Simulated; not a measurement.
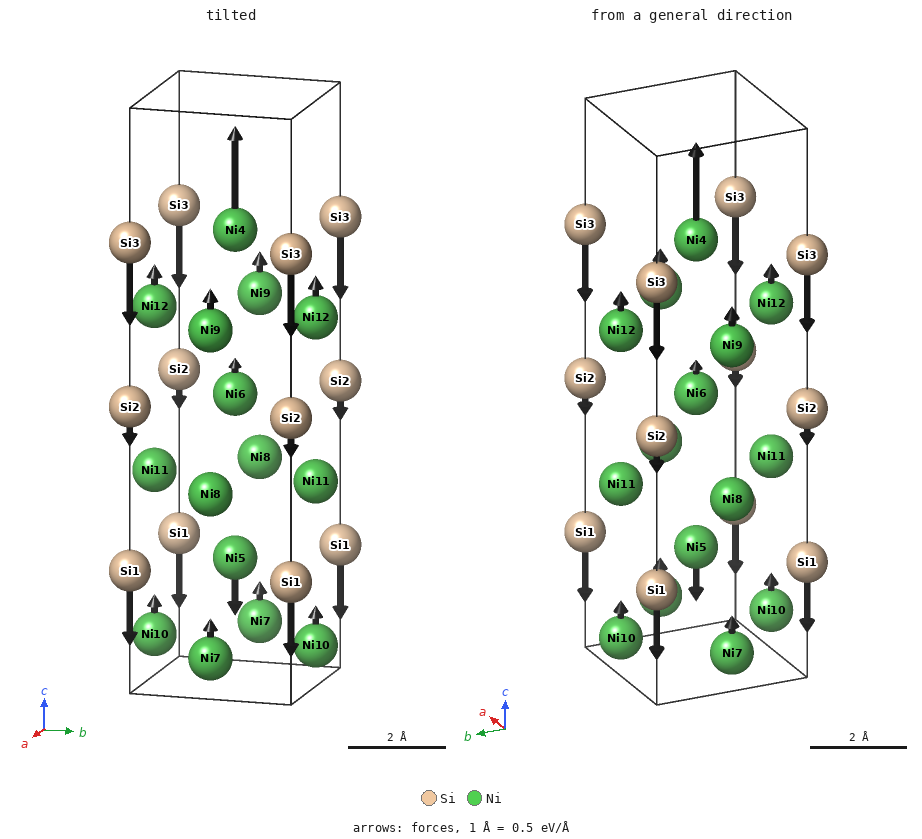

We look at a spheres-only model of the crystal slightly off an axis and from a general direction. Atoms at the boundary of the simulation cell (the box) are drawn once for each face, edge or corner they touch. The arrows are the computed forces on the atoms.

System: SiNi3. Electronic-structure method: DFT PBE, scalar-relativistic, plane waves, PAW. Parameters: 420 eV cutoff, k-point mesh 13×13×5, Gaussian smearing of 0.15 eV, no spin polarisation (a spin-restricted run, not always the ground state).

**Is this an equilibrium geometry?**

No. The atoms still feel forces of up to about 0.89 eV/Å, far above a usual threshold of 0.01 to 0.03 eV/Å.

**Which atom has the biggest force on it?**

Ni4, about 0.89 eV/Å.

The model was built from a structure as deposited in the Crystallography Open Database. The crystal was then opened or pressed together across a cut. A calculation with the program used it as input.

The PBE single point behind this (12 atoms in its input) took 41 s of wall time on 2 threads of Intel Xeon 6975P-C (Granite Rapids), with a peak memory of 1.2 GiB. The host was shared with other jobs. The program was a development build.
